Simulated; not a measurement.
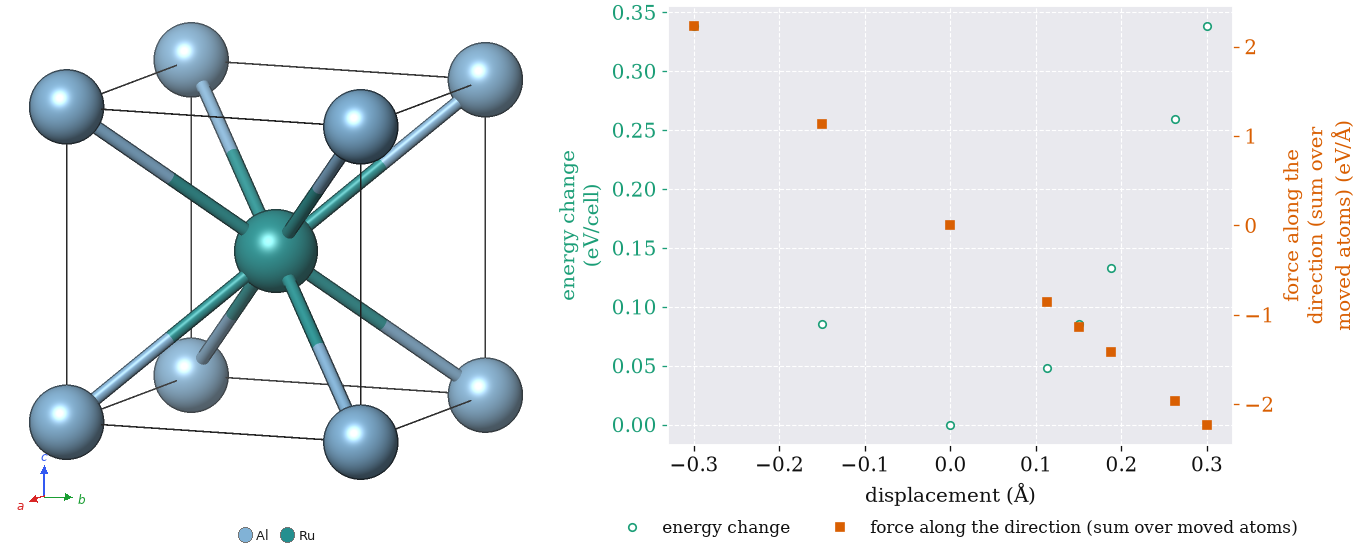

Plotted: energy change and force along the direction (sum over moved atoms) against displacement for AlRu, space group Pm-3m (No. 221). The cell is drawn beside the plot.

The given structure:
```
CELL_PARAMETERS angstrom
2.99160 0.00000 0.00000
0.00000 2.99160 0.00000
0.00000 0.00000 2.99160
ATOMIC_POSITIONS crystal
Al 0.00000 0.00000 0.00000
Ru 0.50000 0.50000 0.50000
```

How it was computed, with an electronic-structure code: all atoms of one element of a crystal moved along a line, all else fixed, by plane-wave density functional theory with PAW datasets, free energies less that of the undisturbed cell; scalar-relativistic. Level: PBEsol, no spin polarisation.

- wave cutoff: 420 eV
- k mesh: 16×16×16
- occupations: Gaussian
- smearing width: 0.15 eV
- k shift: (0, 0, 0) (mesh steps)
- start: as given
- moved element: Al
- direction: (−1, 0, 0) (Cartesian unit vector)

The points at displacement −0.225, −0.075, 0.15 and 0.3 follow from computed ones by symmetry.

The points at displacement −0.2250 Å, −0.0750 Å, 0.0375 Å, 0.0750 Å and 0.2250 Å are left out of the plot. What values does the calculation give there?

```
displacement (Å)  energy change (eV/cell)  force along the direction (sum over moved atoms) (eV/Å)
         -0.2250                   0.1913                                                     1.69
         -0.0750                   0.0214                                                     0.57
          0.0375                   0.0053                                                    -0.28
          0.0750                   0.0214                                                    -0.57
          0.2250                   0.1913                                                    -1.69
```

Limits of the calculation: reference crystal is not relaxed.

Run times: 9 of the runs behind this (PBEsol single point; inputs of 2 atoms) took 3.1 to 23 s of wall time each (median 21 s), on one thread of Intel Xeon at 2.5 GHz (Skylake/Cascade Lake) or Intel Xeon at 2.7 GHz. Launch command: `dft run input.yaml --threads 1 --pin off --max-ram 2560MiB --backend cpu --events-out ev --progress --plain --runs-dir out`. The hosts were shared, so the times are rough. The program was a development build.
